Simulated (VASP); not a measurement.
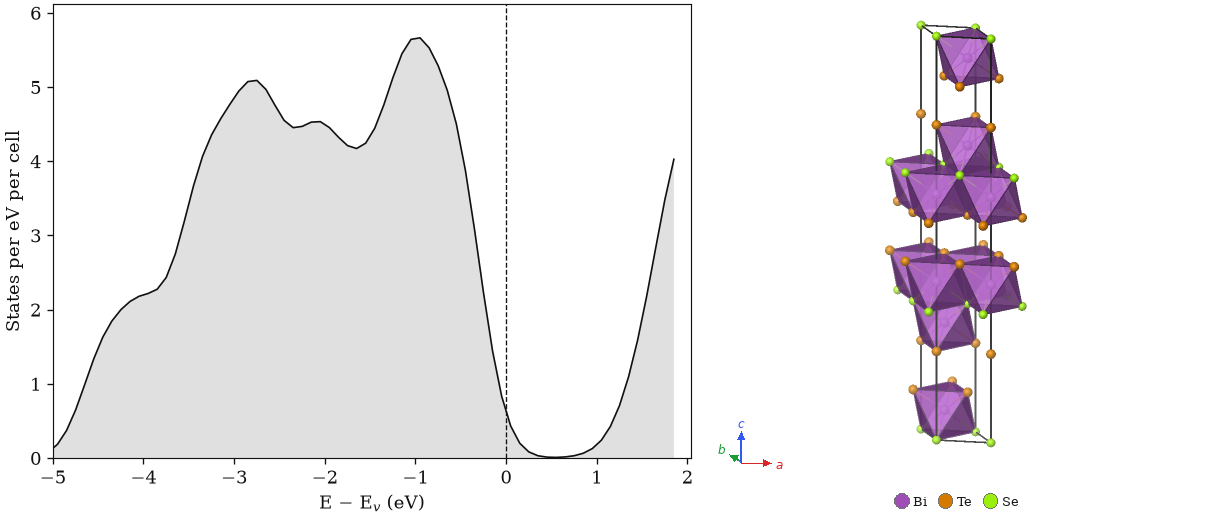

Density of states, beside the structure. Energies are counted from the top of the valence band. The DOS curve is built from the levels of the k mesh with Gaussians 0.55 eV wide, which also blur the band edges; ripples of that width can come from the mesh.

The VASP input:

POSCAR:
```
Bi2Te2Se
1.0
    2.1609687617      1.2476358963     10.5855712543
   -2.1609687617      1.2476358963     10.5855712543
    0.0000000000     -2.4952717926     10.5855712543
Bi Te Se
2 2 1
Direct
    0.3917212400      0.3917212400      0.3917212400
    0.6082787600      0.6082787600      0.6082787600
    0.7804048700      0.7804048700      0.7804048700
    0.2195951300      0.2195951300      0.2195951300
    0.0000000000      0.0000000000      0.0000000000
```

INCAR.step1:
```
SYSTEM = Bi2Te2Se
ALGO = Normal ; EDIFF = 1E-5
ENCUT = 520 ; GGA = PE
ISIF = 2 ; ISMEAR = 0
KPAR = 2 ; LASPH = .TRUE.
LCHARG = .FALSE. ; LREAL = .FALSE.
LWAVE = .TRUE. ; NELM = 80
PREC = Accurate ; SIGMA = 0.02
```

INCAR.step2:
```
SYSTEM = Bi2Te2Se
ALGO = Normal ; EDIFF = 1E-6
ENCUT = 520 ; ISIF = 2
ISMEAR = 0 ; ISTART = 1
KPAR = 2 ; LASPH = .TRUE.
LCHARG = .FALSE. ; LREAL = .FALSE.
LWAVE = .FALSE. ; METAGGA = MBJ
NELM = 80 ; PREC = Accurate
SIGMA = 0.02
```

KPOINTS:
```
k-points
0
G
  8 8 8
  0 0 0
```

KPOINTS_OPT:
```
path GLB1,BZGX,QFP1Z,LP
10
line-mode
reciprocal
 0.0000000000  0.0000000000  0.0000000000  G
 0.5000000000  0.0000000000  0.0000000000  L

 0.5000000000  0.0000000000  0.0000000000  L
 0.5000000000  0.1759276236 -0.1759276236  B1

 0.8240723764  0.5000000000  0.1759276236  B
 0.5000000000  0.5000000000  0.5000000000  Z

 0.5000000000  0.5000000000  0.5000000000  Z
 0.0000000000  0.0000000000  0.0000000000  G

 0.0000000000  0.0000000000  0.0000000000  G
 0.3379638118  0.0000000000 -0.3379638118  X

 0.6620361882  0.3379638118  0.0000000000  Q
 0.5000000000  0.5000000000  0.0000000000  F

 0.5000000000  0.5000000000  0.0000000000  F
 0.6620361882  0.6620361882  0.1759276236  P1

 0.6620361882  0.6620361882  0.1759276236  P1
 0.5000000000  0.5000000000  0.5000000000  Z

 0.5000000000  0.0000000000  0.0000000000  L
 0.8240723764  0.3379638118  0.3379638118  P
```

System: Bi₂Te₂Se, space group R-3m (No. 166), 5 atoms in the primitive cell.

Computed with VASP: TB-mBJ, VASP PAW PBE potentials, release 64 (Bi_d, Te, Se), no spin polarisation, no spin-orbit coupling, 8×8×8 k mesh, 520 eV cutoff, Gaussian smearing of 0.02 eV.

Q: Metal or insulator, going by the density of states?

A: There is a gap; over the k points computed it is 0.95 eV (direct to within 0.02 eV).

The PAW data sets were made with another functional. Spin-orbit coupling is left out, which matters for Bi, Te and Se. With spin-orbit coupling the bands at Γ invert, which makes this a topological insulator. This is a model potential built to give gaps, with no total energy. The cell is a database's computed one.

Cost: the TB-mBJ band structure behind this (5 atoms in its input) needed 56 min on 2 MPI ranks of Intel Xeon 6975P-C (Granite Rapids). Command: `mpirun -np 2 vasp_std > vasp.out`. The host was shared, so the time is rough.
